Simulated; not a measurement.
## Geometry relaxation of TiGa15P16 (part 2 of 2)

The same run, continued: TiGa15P16 (defect cell, 32 atoms in the cell); DFT, PBE, plane waves, PAW, spin-polarised; cutoff 420 eV, 2×2×2 k-mesh, Gaussian smearing of 0.01 eV, collinear spins. The structure derives from a Materials Project entry. The run did not end well. It belongs to a series of runs on one base structure; here: Ti on a Ga site (a), charge +0, atoms relaxed at the host's cell. The settings are looser than a standard set-up, so the numbers are not reference values.

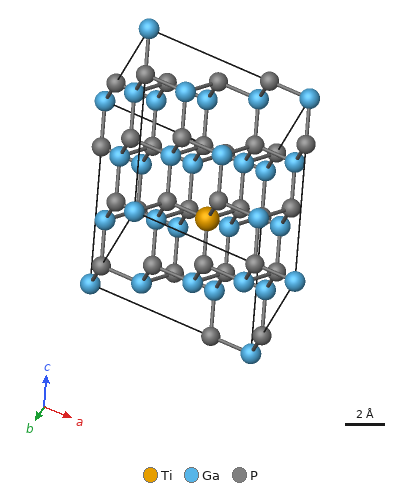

**Figure 1.** The geometry at step 1 of the log (ball-and-stick view of the cell of the calculation, seen at an oblique angle).

**Output, continued**
```
--- Forces (eV/Å), atoms counted from 1 ---
  atom   1  Ti    -0.00000000     0.00000000    -0.00000000
  atom   2  Ga    -0.01607625    -0.06615238     0.06615238
  atom   3  Ga     0.00000000    -0.00000000     0.00000000
  atom   4  Ga    -0.06615238     0.06615238    -0.01607625
  atom   5  Ga    -0.01607625     0.06615238    -0.06615238
  atom   6  Ga    -0.06615238    -0.01607625     0.06615238
  atom   7  Ga     0.06615238     0.06615238     0.01607625
  atom   8  Ga    -0.00000000     0.00000000    -0.00000000
  atom   9  Ga     0.06615238     0.01607625     0.06615238
  atom  10  Ga     0.01607625    -0.06615238    -0.06615238
  atom  11  Ga     0.00000000    -0.00000000     0.00000000
  atom  12  Ga     0.06615238    -0.06615238    -0.01607625
  atom  13  Ga     0.01607625     0.06615238     0.06615238
  atom  14  Ga    -0.06615238     0.01607625    -0.06615238
  atom  15  Ga    -0.06615238    -0.06615238     0.01607625
  atom  16  Ga     0.06615238    -0.01607625    -0.06615238
  atom  17  P     -0.20566149     0.20566149     0.20566149
  atom  18  P      0.01697232     0.01697232     0.01350095
  atom  19  P      0.01350095    -0.01697232    -0.01697232
  atom  20  P     -0.01697232     0.01697232    -0.01350095
  atom  21  P      0.01697232     0.01350095     0.01697232
  atom  22  P     -0.01697232    -0.01350095     0.01697232
  atom  23  P     -0.01697232     0.01350095    -0.01697232
  atom  24  P      0.01697232    -0.01697232    -0.01350095
  atom  25  P     -0.01697232    -0.01697232     0.01350095
  atom  26  P     -0.20566149    -0.20566149    -0.20566149
  atom  27  P      0.01697232    -0.01350095    -0.01697232
  atom  28  P      0.20566149    -0.20566149     0.20566149
  atom  29  P      0.01350095     0.01697232     0.01697232
  atom  30  P     -0.01350095    -0.01697232     0.01697232
  atom  31  P     -0.01350095     0.01697232    -0.01697232
  atom  32  P      0.20566149     0.20566149    -0.20566149
  max |Σ_I F_I| component: 8.33e-17 eV/Å
--- Band table (eV) ---
  k-point 0 ↑: bands = ["-49.9078", "-26.2224", "-26.2224", "-26.2224", "-7.7953", "-7.7935", "-7.7935", "-7.7935", "-7.7913", "-7.7913", "-7.7912", "-7.7912", "-7.7912", "-7.7756", "-7.7756", "-7.7756", "-7.7474", "-7.7396", "-7.7396", "-7.7396", "-7.6967", "-7.6967", "-7.6967", "-7.6962", "-7.6962", "-7.6941", "-7.6941", "-7.6941", "-7.6780", "-7.6780", "-7.6764", "-7.6764", "-7.6764", "-7.6759", "-7.6759", "-7.6759", "-7.6716", "-7.6716", "-7.6716", "-7.6687",
      "-7.6663", "-7.6653", "-7.6653", "-7.6653", "-7.6613", "-7.6613", "-7.6613", "-7.6606", "-7.6606", "-7.6348", "-7.6348", "-7.6348", "-7.6331", "-7.6331", "-7.6331", "-7.6330", "-7.6330", "-7.6330", "-7.6322", "-7.6317", "-7.6317", "-7.6173", "-7.6173", "-7.6173", "-7.6164", "-7.6164", "-7.6164", "-7.6142", "-7.6142", "-7.6138", "-7.6138", "-7.6138", "-7.6133", "-7.5982", "-7.5982", "-7.5982", "-7.5981", "-7.5981", "-7.5981", "-4.7397",
      "-4.7397", "-4.7397", "-4.5294", "-3.2116", "-3.2116", "-3.2111", "-3.2111", "-3.2111", "-3.2101", "-3.2101", "-3.2101", "-3.1400", "-3.1400", "-3.1400", "-2.8075", "0.7526", "0.7526", "0.7526", "0.7530", "0.7530", "0.7663", "0.7663", "0.7663", "0.8286", "0.8286", "0.8286", "2.1868", "2.9416", "2.9416", "2.9416", "3.3573", "3.5430", "3.5430", "3.6213", "3.6213", "3.6213", "3.6651", "3.6651", "3.6651", "3.8801",
      "3.8801", "3.8801", "4.4941", "4.7705", "4.7705", "4.8258", "4.8260", "4.8260", "4.8260", "4.8370", "4.8370", "4.8370", "4.9733", "4.9733", "4.9733", "5.8944", "5.8944", "5.8944", "6.0789", "6.0789", "6.1486", "6.1486", "6.1486", "7.5302", "7.5302", "8.5523", "8.5523", "8.5523", "8.8907", "8.8907", "8.8907", "8.9790", "9.2492", "9.2492", "9.2492", "9.2877", "9.2877", "9.2877", "9.8588", "9.8588",
      "9.9207", "9.9207", "9.9207", "10.3497", "11.5044", "11.5044", "11.5044", "11.5646", "11.5646", "11.5987", "11.5987", "11.5987", "11.6288", "11.6288", "11.6288", "11.7237", "11.7237"]
  k-point 1 ↑: bands = ["-49.9078", "-26.2224", "-26.2224", "-26.2224", "-7.8037", "-7.8037", "-7.8005", "-7.7911", "-7.7876", "-7.7876", "-7.7865", "-7.7835", "-7.7744", "-7.7740", "-7.7740", "-7.7711", "-7.7627", "-7.7505", "-7.7505", "-7.7238", "-7.7003", "-7.7003", "-7.6911", "-7.6903", "-7.6894", "-7.6894", "-7.6884", "-7.6874", "-7.6867", "-7.6867", "-7.6867", "-7.6836", "-7.6836", "-7.6828", "-7.6823", "-7.6745", "-7.6724", "-7.6724", "-7.6703", "-7.6670",
      "-7.6649", "-7.6649", "-7.6632", "-7.6628", "-7.6628", "-7.6564", "-7.6549", "-7.6549", "-7.6535", "-7.6452", "-7.6424", "-7.6407", "-7.6346", "-7.6346", "-7.6296", "-7.6296", "-7.6286", "-7.6277", "-7.6246", "-7.6240", "-7.6220", "-7.6212", "-7.6212", "-7.6200", "-7.6186", "-7.6186", "-7.6169", "-7.6169", "-7.6158", "-7.6144", "-7.6127", "-7.6127", "-7.6098", "-7.6010", "-7.6005", "-7.6000", "-7.5992", "-7.5962", "-7.5959", "-5.1754",
      "-4.2784", "-4.2626", "-4.2626", "-4.1049", "-3.6064", "-3.5947", "-3.5947", "-3.4787", "-3.2928", "-2.9610", "-2.9466", "-2.9466", "-2.7891", "-2.5958", "-2.5958", "0.2429", "0.3479", "0.6716", "0.6830", "0.6830", "0.7355", "0.8011", "0.8011", "0.8214", "1.1256", "1.8354", "2.4566", "2.4566", "2.4760", "3.0225", "3.0475", "3.1492", "3.1492", "3.4916", "3.6882", "3.8705", "3.8705", "3.8965", "4.3929", "4.3929",
      "4.4390", "4.4532", "4.4679", "4.4679", "4.5137", "4.5586", "4.5586", "4.5595", "4.6161", "4.7651", "4.7651", "4.9127", "5.4003", "5.4486", "5.4580", "5.5278", "5.5278", "5.6108", "5.6696", "5.6824", "5.6824", "6.0903", "6.0903", "7.5463", "7.7206", "8.2234", "8.5151", "8.5151", "8.7960", "9.3734", "9.3930", "9.3930", "9.5390", "9.7723", "9.7723", "9.8152", "9.8396", "9.9506", "10.0158", "10.0765",
      "10.2156", "10.2156", "10.3073", "10.4099", "10.5947", "10.6623", "10.6623", "10.7106", "10.8141", "10.9778", "10.9778", "11.5197", "11.5197", "11.5586", "11.6639", "11.7100", "11.7100"]
  k-point 0 ↓: bands = ["-49.2641", "-25.5766", "-25.5766", "-25.5766", "-7.7935", "-7.7921", "-7.7921", "-7.7921", "-7.7899", "-7.7899", "-7.7897", "-7.7897", "-7.7897", "-7.7735", "-7.7735", "-7.7735", "-7.7459", "-7.7377", "-7.7377", "-7.7377", "-7.6950", "-7.6950", "-7.6950", "-7.6946", "-7.6946", "-7.6924", "-7.6924", "-7.6924", "-7.6759", "-7.6759", "-7.6744", "-7.6744", "-7.6744", "-7.6743", "-7.6743", "-7.6743", "-7.6696", "-7.6696", "-7.6696", "-7.6666",
      "-7.6655", "-7.6642", "-7.6642", "-7.6642", "-7.6603", "-7.6603", "-7.6603", "-7.6599", "-7.6599", "-7.6329", "-7.6329", "-7.6329", "-7.6315", "-7.6315", "-7.6315", "-7.6310", "-7.6310", "-7.6310", "-7.6302", "-7.6299", "-7.6299", "-7.6153", "-7.6153", "-7.6153", "-7.6146", "-7.6146", "-7.6146", "-7.6121", "-7.6121", "-7.6120", "-7.6120", "-7.6120", "-7.6115", "-7.5975", "-7.5975", "-7.5975", "-7.5968", "-7.5968", "-7.5968", "-4.7354",
      "-4.7354", "-4.7354", "-4.5212", "-3.2079", "-3.2079", "-3.2079", "-3.2074", "-3.2074", "-3.2060", "-3.2060", "-3.2060", "-3.1389", "-3.1389", "-3.1389", "-2.7953", "0.7571", "0.7571", "0.7571", "0.7623", "0.7623", "0.7725", "0.7725", "0.7725", "0.8379", "0.8379", "0.8379", "2.2225", "2.9538", "2.9538", "2.9538", "3.3705", "3.5811", "3.5811", "3.6299", "3.6299", "3.6299", "3.6722", "3.6722", "3.6722", "3.8953",
      "3.8953", "3.8953", "4.5694", "4.7924", "4.7924", "4.8291", "4.8291", "4.8291", "4.8320", "4.8387", "4.8387", "4.8387", "5.0201", "5.0201", "5.0201", "5.9423", "5.9423", "5.9423", "6.1089", "6.1089", "6.1510", "6.1510", "6.1510", "8.1312", "8.1312", "8.7000", "8.7000", "8.7000", "8.9077", "8.9077", "8.9077", "8.9856", "9.2571", "9.2571", "9.2571", "9.3012", "9.3012", "9.3012", "10.0133", "10.0133",
      "10.0133", "10.0958", "10.0958", "10.3845", "11.5109", "11.5109", "11.5109", "11.5754", "11.5754", "11.6066", "11.6066", "11.6066", "11.6392", "11.6392", "11.6392", "11.7377", "11.7377"]
  k-point 1 ↓: bands = ["-49.2641", "-25.5766", "-25.5766", "-25.5766", "-7.8022", "-7.8022", "-7.7989", "-7.7897", "-7.7862", "-7.7862", "-7.7848", "-7.7819", "-7.7726", "-7.7724", "-7.7724", "-7.7691", "-7.7605", "-7.7488", "-7.7488", "-7.7222", "-7.6986", "-7.6986", "-7.6892", "-7.6883", "-7.6874", "-7.6874", "-7.6869", "-7.6858", "-7.6851", "-7.6851", "-7.6851", "-7.6816", "-7.6816", "-7.6808", "-7.6807", "-7.6736", "-7.6715", "-7.6715", "-7.6689", "-7.6651",
      "-7.6633", "-7.6633", "-7.6615", "-7.6614", "-7.6614", "-7.6544", "-7.6541", "-7.6541", "-7.6523", "-7.6433", "-7.6407", "-7.6390", "-7.6328", "-7.6328", "-7.6275", "-7.6275", "-7.6268", "-7.6261", "-7.6226", "-7.6220", "-7.6203", "-7.6194", "-7.6194", "-7.6182", "-7.6169", "-7.6169", "-7.6149", "-7.6149", "-7.6137", "-7.6125", "-7.6106", "-7.6106", "-7.6081", "-7.6006", "-7.5996", "-7.5993", "-7.5980", "-7.5951", "-7.5947", "-5.1700",
      "-4.2739", "-4.2589", "-4.2589", "-4.0982", "-3.6034", "-3.5911", "-3.5911", "-3.4739", "-3.2863", "-2.9575", "-2.9439", "-2.9439", "-2.7824", "-2.5936", "-2.5936", "0.2512", "0.3543", "0.6768", "0.6895", "0.6895", "0.7385", "0.8105", "0.8105", "0.8308", "1.1350", "1.8600", "2.4677", "2.4677", "2.4816", "3.0404", "3.0659", "3.1587", "3.1587", "3.5476", "3.7069", "3.8786", "3.8786", "3.9185", "4.4142", "4.4142",
      "4.4584", "4.4672", "4.4717", "4.4717", "4.5525", "4.5639", "4.5642", "4.5642", "4.6327", "4.7879", "4.7879", "4.9639", "5.4299", "5.4983", "5.5023", "5.5480", "5.5480", "5.6230", "5.6726", "5.7105", "5.7105", "6.1070", "6.1070", "8.1083", "8.4002", "8.4196", "8.6909", "8.6909", "8.8805", "9.3928", "9.4060", "9.4060", "9.5514", "9.7967", "9.7967", "9.8281", "9.8754", "9.9976", "10.0971", "10.1539",
      "10.2312", "10.2312", "10.3293", "10.4491", "10.6614", "10.6994", "10.6994", "10.7229", "10.8480", "11.0028", "11.0028", "11.5336", "11.5336", "11.5758", "11.6905", "11.7246", "11.7246"]
End of that report.
Error: geometry relaxation did not converge after 1 steps: max|allowed force component| = 2.06e-1 eV/Å (threshold 2.5e-2). Raise `relax.max_steps` over both its present limit and 1, loosen `relax.f_tol`, or start from a geometry closer to equilibrium. Where this run's directory can be resumed (`checkpoint.write`), a resume goes on for up to `relax.max_steps` more
```

**Outcome**

| quantity | value |
| --- | --- |
| outcome | not converged |
| wall time | 52 s (CPU time 3 min) |
| peak memory | 2.4 GiB |

Settings noted for this run: Ti on a Ga site (a), charge +0, atoms relaxed at the host's cell. The run did not converge: “geometry relaxation did not converge after 1 steps: max|allowed force component| = 2.06e-1 eV/Å (threshold 2.5e-2). Raise `relax.max_steps` over both its present limit and 1, loosen `relax.f_tol`, or start from a geometry closer to equilibrium …” Its last values aren't those of a finished run.

Hardware used: 4 threads of Intel Xeon at 2.7 GHz. The machine was shared with other jobs. The program was a development build.
